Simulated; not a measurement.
## Run report: TaN, single-point calculation (part 2 of 2)

The same run, continued: TaN (P6/mmm, 6 atoms in the cell); DFT LDA+U, scalar-relativistic, plane waves, PAW, Ueff = 4 eV on Ta atom 1 d; Ueff = 4 eV on Ta atom 2 d; Ueff = 4 eV on Ta atom 3 d, spin-polarised; cutoff 420 eV, 4×4×7 k-mesh, Gaussian smearing of 0.05 eV, collinear spins. The structure derives from an entry of the Crystallography Open Database. It belongs to a series of runs on one base structure; here: ferromagnetic start, free, natural orbitals of the symmetric run filled by rank.

### Output, continued
```
Per-site moments (μB) at R_I (Å): [(1.6242276657663494e-6, 1.0694062910323965), (-4.810040356539475e-7, 0.8607787870202446), (-4.810040356755978e-7, 0.8607787870202446), (6.934042924950459e-7, 0.8607787870202446), (2.814412496214816e-7, 0.8607787870202448), (2.814412496037519e-7, 0.8607787870202446)]
Free energy (F): -30161.230505 eV
Harris-Foulkes:  -30161.230505 eV  (|F-HF|=7.28e-12)
Internal energy: -30161.229343 eV  (E = F + TS)
E sigma→0 (E₀):  -30161.229924 eV
Entropy (-TS):   -0.001162 eV (-0.194 meV/atom)
Fermi energy:    19.649438 eV
--- Per-component energies (eV) ---
  E_band       = -224.911967
  E_kinetic    = 1498.761137
  E_local      = -2081.166125  (includes V_loc(G=0)·N_el)
  E_nonlocal   = 201.189178
  E_hartree    = 705.532765
  E_xc         = -832.348976
  E_vxc        = -844.678654  (∫ρ·V_xc dr)
  E_hubbard    = 13.687530  (on-site DFT+U / exact-exchange correction)
  E_vhub       = 5.467441  (the Hubbard potential's part of the band-sum identity)
  E_paw        = -24801.702466  (= ΣΔE_a)
  E_vpaw       = -415.551335  (= ΣTr[D̂ρ^β])
  E_aug_tail   = 0.000847  (compensation charges beyond the density's cutoff)
  E_ewald      = -4866.200074
  E_core_change = 1.016840  (= ΣΔE_core)
  E_smearing   = -0.001162  (= −TS)
  E_closure    = -0.000000  (closes the sum)
  Σ components = -30161.230505   (vs F -30161.230505, Δ=0.00e0)
--- Specified on-site occupations, and those of the state reported ---
  electrons in the specified blocks: 6.3000 specified, 10.9538 found
  site 1 (l=d) ↑: largest change of an orbital's occupation 0.6188; electrons 2.0000 specified, 1.7833 found; spectral distance 0.9908
  site 2 (l=d) ↑: largest change of an orbital's occupation 0.6188; electrons 2.0000 specified, 1.7833 found; spectral distance 0.9908
  site 0 (l=d) ↑: largest change of an orbital's occupation 0.5110; electrons 2.0000 specified, 1.9104 found; spectral distance 0.9127
  site 0 (l=d) ↓: largest change of an orbital's occupation 0.4390; electrons 0.1000 specified, 1.9104 found; spectral distance 0.8345
  site 1 (l=d) ↓: largest change of an orbital's occupation 0.4036; electrons 0.1000 specified, 1.7833 found; spectral distance 0.7568
  site 2 (l=d) ↓: largest change of an orbital's occupation 0.4036; electrons 0.1000 specified, 1.7833 found; spectral distance 0.7568
--- Forces (eV/Å), atoms counted from 1 ---
  atom   1  Ta    -0.00000000     0.00000000     0.00000000
  atom   2  Ta     0.00000000    -0.00000190     0.00000000
  atom   3  Ta     0.00000000     0.00000190     0.00000000
  atom   4  N     -0.00000000     0.00000000     0.00000000
  atom   5  N      0.00000000     0.00000000     0.00000000
  atom   6  N      0.00000000     0.00000000     0.00000000
  max |Σ_I F_I| component: 3.17e-30 eV/Å
--- Stress (GPa, compression-positive) ---
        0.484164       0.000000       0.000000
        0.000000       0.484180       0.000000
        0.000000       0.000000      -4.684228
  P = ⅓ Tr σ = -1.2386 GPa (-12.386 kbar)
--- Band table (eV; the first three rows and the last of 56) ---
  k-point 0 ↑: bands = ["-50.0535", "-50.0026", "-49.7114", "-16.9435", "-16.9435", "-16.5756", "-16.5756", "-16.3306", "-16.2700", "-16.2700", "-16.1930", "-15.3758", "1.2222", "4.6902", "4.6902", "9.2278", "12.4027", "12.4027", "13.4847", "13.4847", "13.9182", "16.3444", "16.5661", "16.5661", "17.0270", "17.4314", "18.6680", "18.6680", "20.4710", "20.4710", "20.5615", "21.9730", "21.9730", "22.5004", "22.8159", "22.8159"]
  k-point 1 ↑: bands = ["-50.0448", "-49.9950", "-49.7051", "-16.9163", "-16.9163", "-16.5447", "-16.5447", "-16.5144", "-16.3589", "-16.2674", "-16.2674", "-15.5014", "1.6767", "4.5043", "4.5043", "9.9585", "12.4007", "12.4007", "13.3338", "13.3338", "13.6609", "15.7278", "15.7278", "16.3747", "17.1283", "18.2792", "19.1103", "19.1103", "20.0114", "20.0114", "20.7936", "22.2895", "22.2895", "22.7286", "22.9271", "22.9271"]
  k-point 2 ↑: bands = ["-50.0231", "-49.9771", "-49.6897", "-16.9090", "-16.8555", "-16.8555", "-16.7179", "-16.4683", "-16.4683", "-16.2681", "-16.2681", "-15.7760", "2.7995", "4.0828", "4.0828", "11.7882", "12.1221", "12.1221", "12.1599", "13.1578", "13.1578", "15.0977", "15.0977", "17.3680", "17.9843", "18.2995", "18.2995", "20.0052", "20.0052", "20.3732", "21.4276", "22.8541", "22.8541", "22.9078", "22.9078", "23.3003"]
  k-point 27 ↓: bands = ["-49.9885", "-49.9745", "-49.6720", "-17.1519", "-17.0692", "-16.8530", "-16.6779", "-16.5237", "-16.3459", "-16.2858", "-16.2782", "-15.9721", "3.6625", "3.9158", "4.0228", "11.1272", "11.9061", "12.2304", "12.6491", "12.9066", "13.4049", "13.9855", "15.5066", "15.9359", "16.8560", "17.4222", "18.2878", "21.7280", "21.8142", "22.1015", "22.5176", "22.9125", "22.9214", "23.3874", "23.5507", "25.1372"]
Occupation matrices written to [file]
--- Löwdin populations: 6 sites ---
  site symbol       q [e]    m [muB]
     0     Ta     12.4662     0.0000
     1     Ta     12.0389    -0.0000
     2     Ta     12.0389    -0.0000
     3      N      5.7166     0.0000
     4      N      5.7166     0.0000
     5      N      5.7166     0.0000
  spilling = 0.005672 (of n_electrons = 54.000000)
--- Occupation matrices: 3 shells (run DFT+U table (all-electron-ortho-atomic); ε = 5.35e-4) ---
  Ta0 d_5D: site group D6h (6/mmm)
  Ta0 d_5D up     Tr n = 1.9104  λ = 0.271 0.271 0.450 0.459 0.459  [2× x2-y2 0.50 E2g(1.00) | z2 1.00 A1g(1.00) | 2× xz 0.50 E1g(1.00)]
  Ta0 d_5D dn     Tr n = 1.9104  λ = 0.271 0.271 0.450 0.459 0.459  [2× x2-y2 0.50 E2g(1.00) | z2 1.00 A1g(1.00) | 2× xz 0.50 E1g(1.00)]
  specified occupation → Ta0 d_5D up: matrix, ‖Δ‖_F = 0.9127, Tr Δ = +0.0896, displaced = 0.9771, d_λ = 0.9127; orbital distance = 0.0000
  specified occupation → Ta0 d_5D dn: matrix, ‖Δ‖_F = 0.8345, Tr Δ = -1.8104, displaced = 0.9052, d_λ = 0.8345; orbital distance = 0.0000
  Ta1 d_5D: site group D3h (-6m2)
  Ta1 d_5D up     Tr n = 1.7833  λ = 0.329 0.329 0.351 0.351 0.424  [2× xz 0.50 E''(1.00) | 2× x2-y2 0.50 E'(1.00) | z2 1.00 A1'(1.00)]
  Ta1 d_5D dn     Tr n = 1.7833  λ = 0.329 0.329 0.351 0.351 0.424  [2× xz 0.50 E''(1.00) | 2× x2-y2 0.50 E'(1.00) | z2 1.00 A1'(1.00)]
  specified occupation → Ta1 d_5D up: matrix, ‖Δ‖_F = 0.9908, Tr Δ = +0.2167, displaced = 1.0569, d_λ = 0.9908; orbital distance = 0.7071
  specified occupation → Ta1 d_5D dn: matrix, ‖Δ‖_F = 0.7568, Tr Δ = -1.6833, displaced = 0.8416, d_λ = 0.7568; orbital distance = 0.0000
  Ta2 d_5D: site group D3h (-6m2)
  Ta2 d_5D up     Tr n = 1.7833  λ = 0.329 0.329 0.351 0.351 0.424  [2× xz 0.50 E''(1.00) | 2× x2-y2 0.50 E'(1.00) | z2 1.00 A1'(1.00)]
  Ta2 d_5D dn     Tr n = 1.7833  λ = 0.329 0.329 0.351 0.351 0.424  [2× xz 0.50 E''(1.00) | 2× x2-y2 0.50 E'(1.00) | z2 1.00 A1'(1.00)]
  specified occupation → Ta2 d_5D up: matrix, ‖Δ‖_F = 0.9908, Tr Δ = +0.2167, displaced = 1.0569, d_λ = 0.9908; orbital distance = 0.7071
  specified occupation → Ta2 d_5D dn: matrix, ‖Δ‖_F = 0.7568, Tr Δ = -1.6833, displaced = 0.8416, d_λ = 0.7568; orbital distance = 0.0000
  Tr n, λ and their labels are of the run-group-symmetrised matrices; stabiliser: 48 of 48 elements of G0×{1,Θ} (closed), max defect 4.5e-6 at τ = 1.1e-4
```

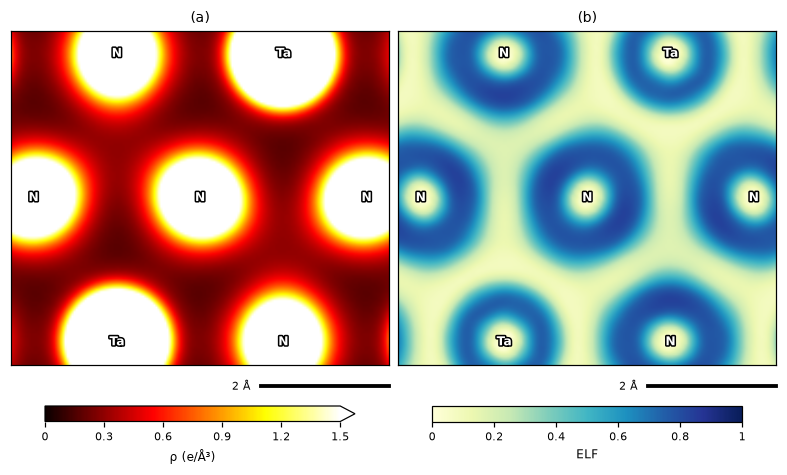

**Figure 1.** (a) valence pseudo-density; (b) electron localisation function on the (001) plane of the conventional cell. Atoms in the plane: Ta and N. Away from the nuclei the density in this plane falls to 0.18 e/Å³ at its lowest. The strong features right at Ta lie inside the PAW spheres (semicore, d or f shells) and say nothing about bonding. In a PAW calculation such maps are meaningful between the atoms, not at the nuclei.

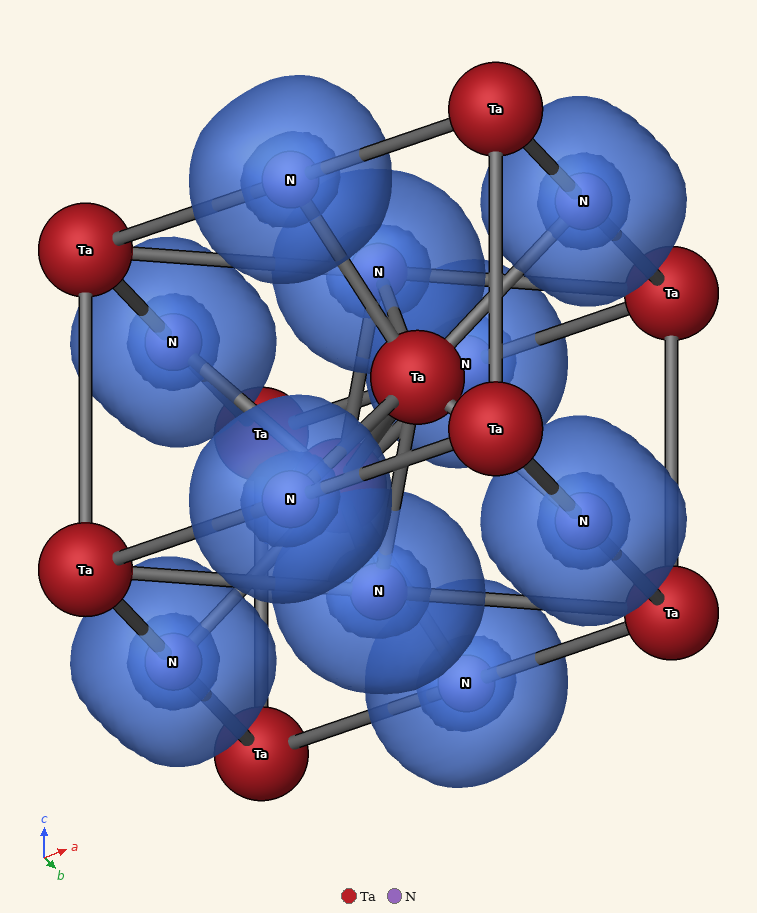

**Figure 2.** Isosurface of the ELF at 0.65 (blue), seen at an oblique angle. Core shells and regions of very low density are left out. Sticks mark near contacts. The outline is the cell set on symmetry axes. Profiles from the grid: Ta–N (2.09 Å): the ELF is about 0.25 at the midpoint; a polar contact without a shared pair, in a metal. Ta–Ta (2.91 Å): the ELF is about 0.40 at the midpoint; no localised pair between them.

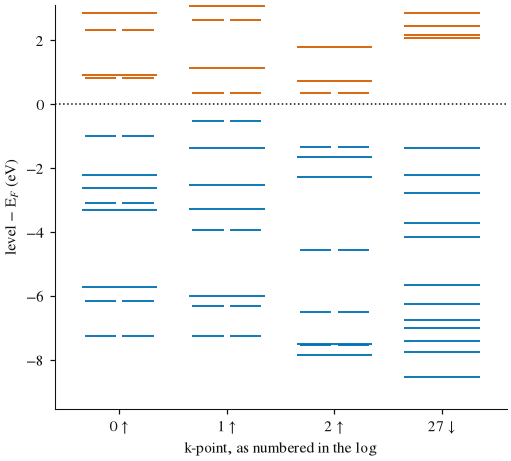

**Figure 3.** Kohn–Sham levels near the Fermi level (dotted) at the few k-points that the log prints; levels within 0.02 eV of each other stand side by side. The system is metallic on the full mesh.

This output came from the following input.

### The input
```yaml
crystal:
  lattice:
    - [5.1850002, 0.0, 0.0]
    - [-2.5925001, 4.49034189, 0.0]
    - [0.0, 0.0, 2.90800053]
  atoms:
    - { symbol: Ta, position: [0.0, 0.0, 0.0], spin: 2.0 }
    - { symbol: Ta, position: [0.3333333333, 0.6666666667, 0.5], spin: 2.0 }
    - { symbol: Ta, position: [0.6666666667, 0.3333333333, 0.5], spin: 2.0 }
    - { symbol: "N", position: [0.5, 0.0, 0.0] }
    - { symbol: "N", position: [0.5, 0.5, 0.0] }
    - { symbol: "N", position: [0.0, 0.5, 0.0] }
basis:
  ecutwfc: 420
  ecutrho_ratio: 4
kpoints:
  mp_grid: { grid: [4, 4, 7] }
hamiltonian:
  xc: lda
  hubbard:
    sites:
      - { site: 0, l: d, u_eff: 4.0, starting_ns: [{ spin: up, occupation_matrix: s0up }, { spin: down, occupation_matrix: s0down }] }
      - { site: 1, l: d, u_eff: 4.0, starting_ns: [{ spin: up, occupation_matrix: s1up }, { spin: down, occupation_matrix: s1down }] }
      - { site: 2, l: d, u_eff: 4.0, starting_ns: [{ spin: up, occupation_matrix: s2up }, { spin: down, occupation_matrix: s2down }] }
    occupation_matrices:
      s0up:
        matrix:
          - [0.02, 0.0, 0.0, 0.0, 0.0]
          - [0.0, 0.97, 0.0, 0.0, 0.0]
          - [0.0, 0.0, 0.97, 0.0, 0.0]
          - [0.0, 0.0, 0.0, 0.02, 0.0]
          - [0.0, 0.0, 0.0, 0.0, 0.02]
      s0down:
        matrix:
          - [0.02, 0.0, 0.0, 0.0, 0.0]
          - [0.0, 0.02, 0.0, 0.0, 0.0]
          - [0.0, 0.0, 0.02, 0.0, 0.0]
          - [0.0, 0.0, 0.0, 0.02, 0.0]
          - [0.0, 0.0, 0.0, 0.0, 0.02]
      s1up:
        matrix:
          - [0.97, 0.0, 0.0, 0.0, 0.0]
          - [0.0, 0.02, 0.0, 0.0, 0.0]
          - [0.0, 0.0, 0.02, 0.0, 0.0]
          - [0.0, 0.0, 0.0, 0.02, 0.0]
          - [0.0, 0.0, 0.0, 0.0, 0.97]
      s1down:
        matrix:
          - [0.02, 0.0, 0.0, 0.0, 0.0]
          - [0.0, 0.02, 0.0, 0.0, 0.0]
          - [0.0, 0.0, 0.02, 0.0, 0.0]
          - [0.0, 0.0, 0.0, 0.02, 0.0]
          - [0.0, 0.0, 0.0, 0.0, 0.02]
      s2up:
        matrix:
          - [0.97, 0.0, 0.0, 0.0, 0.0]
          - [0.0, 0.02, 0.0, 0.0, 0.0]
          - [0.0, 0.0, 0.02, 0.0, 0.0]
          - [0.0, 0.0, 0.0, 0.02, 0.0]
          - [0.0, 0.0, 0.0, 0.0, 0.97]
      s2down:
        matrix:
          - [0.02, 0.0, 0.0, 0.0, 0.0]
          - [0.0, 0.02, 0.0, 0.0, 0.0]
          - [0.0, 0.0, 0.02, 0.0, 0.0]
          - [0.0, 0.0, 0.0, 0.02, 0.0]
          - [0.0, 0.0, 0.0, 0.0, 0.02]
    ns_hold: { iters: 10 }
scf:
  occupations: { method: gaussian, width: 0.05 }
  lower_state_search: "off"
  max_iter: 150
output:
  forces: true
  stress: true
  eigenvalues: true
  populations: true
  hubbard: { sites: [{ site: 0, l: d }, { site: 1, l: d }, { site: 2, l: d }] }
  write_density: true
  write_potential: true
  elf: true
  volumetric_format: npy
magnetization:
  spin_polarized: true
```

Launch command:
```bash
dft run input.yaml --threads 4 --pin off --max-ram 6144MiB --backend cpu --events-out ev --progress --plain --runs-dir out
```

### Summary

```csv
quantity,value
outcome,converged
space group (tolerance 0.01 Å),P6/mmm (191)
electrons treated,54
free energy,−30161.2305 eV
Fermi energy,19.649 eV
gap on the k-point mesh,none (metallic)
net moment of the cell,0.00 μB
integrated absolute moment,0.00 μB
pressure,−1.24 GPa
largest force (length of the vector),under 0.001 eV/Å
hardware,"4 threads of Arm Neoverse N1, 24 GiB of memory available, shared host"
wall time,18 s (CPU time 68 s)
peak memory,0.47 GiB
```

### Remarks

The program warns: starting moments were lost or changed; the typed occupations were not kept; the occupation matrices lower the symmetry. Spin–orbit coupling is left out, which matters for Ta.
